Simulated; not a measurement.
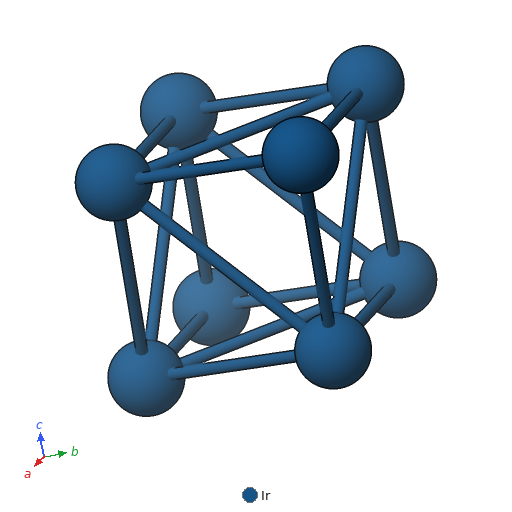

System: Ir, space group Fm-3m (No. 225). The picture shows the cell.

Input file:
```
crystal:
  lattice:
    - [0.0, 1.9288221311, 1.9288221311]
    - [1.9288221311, 0.0, 1.9288221311]
    - [1.9288221311, 1.9288221311, 0.0]
  atoms:
    - { symbol: Ir, position: [0.0, 0.0, 0.0] }
basis:
  ecutwfc: 420
kpoints:
  mp_grid: { grid: [20, 20, 20] }
hamiltonian:
  xc: pbesol
scf:
  occupations: { method: fermi_dirac, width: 0.15 }
output:
  eigenvalues: true
phonons:
  method: dfpt
  eigenvectors: true
  qmesh: [2, 2, 2]
  temperatures: { t_max: 1000, t_step: 100 }
  qpath:
    path:
      - [[0.0, 0.0, 0.0], [0.5, 0.0, 0.5], [0.625, 0.25, 0.625]]
      - [[0.375, 0.375, 0.75], [0.0, 0.0, 0.0], [0.5, 0.5, 0.5], [0.5, 0.25, 0.75], [0.5, 0.0, 0.5]]
    npoints: 8
```

Command:
```bash
dft run input.yaml --threads 1 --pin off --max-ram 3072MiB --backend cpu --events-out ev --progress --plain --runs-dir out
```

Calculation: harmonic phonon frequencies at the irreducible points of a q mesh with atoms at rest in the given cell, q in fractions of the reciprocal cell vectors, no long-range term at q = 0, imaginary frequencies are negative, the first points where there are many; plane waves with PAW datasets. Level: PBEsol, no spin polarisation.

wave cutoff 420 eV; k mesh 20×20×20; occupations Fermi–Dirac; smearing width 0.15 eV; volume relative to the relaxed cell 1.02; phonon method linear response; q mesh 2×2×2.

Describe the result: the phonon frequencies at several wave vectors (in fractions of the reciprocal vectors of the given cell).

No frequency is imaginary, so the structure is stable to these displacements at the wave vectors computed. The highest mode among the wave vectors computed lies at 188.1 cm⁻¹, at (0 0 −0.5).

| at | frequency (cm⁻¹) |
| --- | --- |
| (0 0 0) | 0.0 |
| (0 0 0) | 0.0 |
| (0 0 0) | 0.0 |
| (0 0 −0.5) | 109.6 |
| (0 0 −0.5) | 109.6 |
| (0 0 −0.5) | 188.1 |
| (0 −0.5 −0.5) | 138.6 |
| (0 −0.5 −0.5) | 138.6 |
| (0 −0.5 −0.5) | 179.6 |

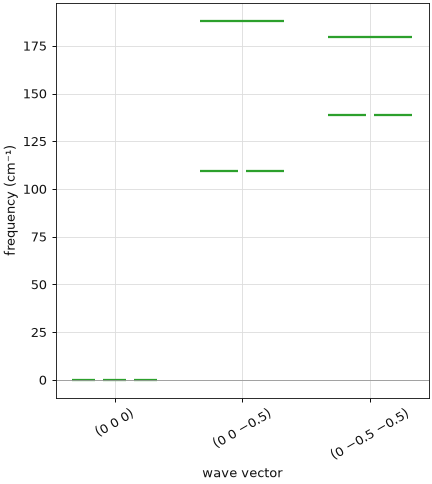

Imaginary frequencies are drawn as negative.

Limits of the calculation: metal sensitive to the k mesh.

The PBEsol phonon run behind this took 52 s of wall time on one thread of Intel Xeon 6975P-C (Granite Rapids), with a peak memory of 1.2 GiB. The host was shared with other jobs. The program was a development build.
